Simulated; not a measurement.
Input file:

```
crystal:
  lattice:
    - [2.8836721523, 0.0, 0.0]
    - [0.0, 4.0236555082, 0.0]
    - [0.0, 0.0, 8.8698105899]
  atoms:
    - { symbol: V, position: [0.0, 0.0, 0.0] }
    - { symbol: V, position: [0.5, 0.5, 0.5] }
    - { symbol: Pt, position: [0.5, 0.5, 0.8408726048] }
    - { symbol: Pt, position: [0.0, 0.0, 0.6591273952] }
    - { symbol: Pt, position: [0.0, 0.0, 0.3408726048] }
    - { symbol: Pt, position: [0.5, 0.5, 0.1591273952] }
basis:
  ecutwfc: 500
kpoints:
  mp_grid: { grid: [14, 10, 4] }
hamiltonian:
  xc: r2scan
scf:
  occupations: { method: gaussian, width: 0.1 }
output:
  forces: true
  stress: true
  eigenvalues: true
  write_density: true
  write_potential: true
  elf: true
  volumetric_format: npy
relax:
  adjacent_minimum: "off"
  f_tol: 0.008
  max_steps: 40
```

Run with:

```sh
dft run input.yaml --threads 1 --pin off --max-ram 2560MiB --backend cpu --events-out ev --progress --plain --runs-dir out
```

Below, planes, directions and counts refer to the conventional cell (a = 2.88 Å, b = 4.02 Å, c = 8.87 Å, α = 90.00°, β = 90.00°, γ = 90.00°).

Space group Immm; changed on purpose from its base cell (equal strain along all axes, cell held, atoms relaxed: +6.0 %); computed pressure about −30 GPa in this cell; computed without spin polarisation.

Method: DFT r2SCAN, scalar-relativistic, plane waves, PAW.

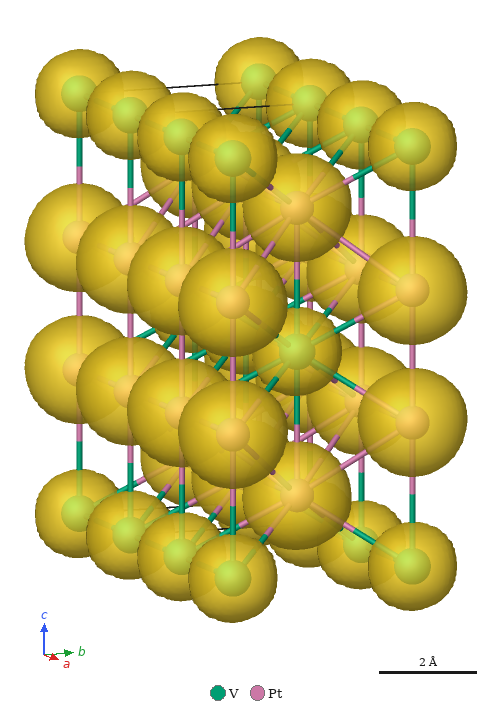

VPt₂. Isosurface of the valence charge density (pseudo) at 0.5 e/Å³ (yellow), seen slightly off an axis. Sticks mark near contacts.

In a PAW calculation such maps are meaningful between the atoms, not at the nuclei.

Question: How is the density connected at this value?

Answer: At this value the density breaks into separate islands; it holds about 80 % of the electrons treated as valence (semicore included). It bridges none of the near contacts. It is pinched off along the sampled Pt–Pt (2.80 Å), V–Pt (2.84 Å), V–V (2.88 Å) and Pt–Pt (2.88 Å) contacts. On the grid the lowest density along these lines, outside the cores, is 0.35 e/Å³ (Pt–Pt, 2.80 Å), 0.25 e/Å³ (V–Pt, 2.84 Å), 0.21 e/Å³ (V–V, 2.88 Å) and 0.31 e/Å³ (Pt–Pt, 2.88 Å).

Run time: the r2SCAN relaxation behind this (6 atoms in its input) took 2 min on one thread of AMD EPYC 9R45 (Zen 5), with a peak memory of 1.5 GiB. The host was shared with other jobs. The program was a development build.
